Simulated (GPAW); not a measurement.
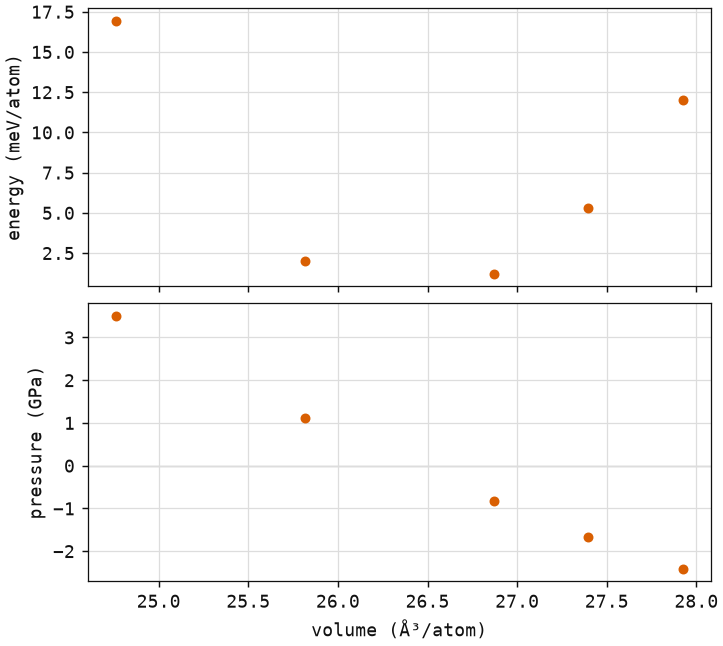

The picture above shows the energy and pressure against volume for Mg₃Sb₂, space group P-3m1 (No. 164).

Cell as given: a = 4.582 Å, b = 4.582 Å, c = 7.244 Å, α = 90.00°, β = 90.00°, γ = 120.00°; 5 atoms.

Computed with GPAW 26.7.0: PAW DFT in plane waves, on a grid or in atomic orbitals, no spin polarisation; energies at scaled volumes of the given cell, shape and fractions fixed, counted from the fit's minimum, third-order Birch-Murnaghan fit. Level: r2SCAN.

```json
{"setting": "k mesh", "value": "5×5×3"}
{"setting": "occupations", "value": "Fermi–Dirac"}
{"setting": "smearing width", "value": "0.05 eV"}
{"setting": "potentials", "value": "GPAW PAW data sets (gpaw data 1.2.1)"}
{"setting": "wave cutoff", "value": "800 eV"}
{"setting": "program settings", "value": "basis pw"}
```

The points at volume 25.29 Å³/atom and 26.34 Å³/atom are left out of the plot. What values does the calculation give there?

```csv
volume (Å³/atom),energy (meV/atom),pressure (GPa)
25.29,7.50,2.25
26.34,0.02,0.09
```

Caveats: the atomic fractions, and in a volume scan the shape, are frozen while scaling, which makes layered, chain and framework solids too stiff.

The r2SCAN equation of state behind this (5 atoms in its input) took 3.4 min on 4 MPI ranks of Intel Xeon 6975P-C (Granite Rapids). The host was shared with other jobs.
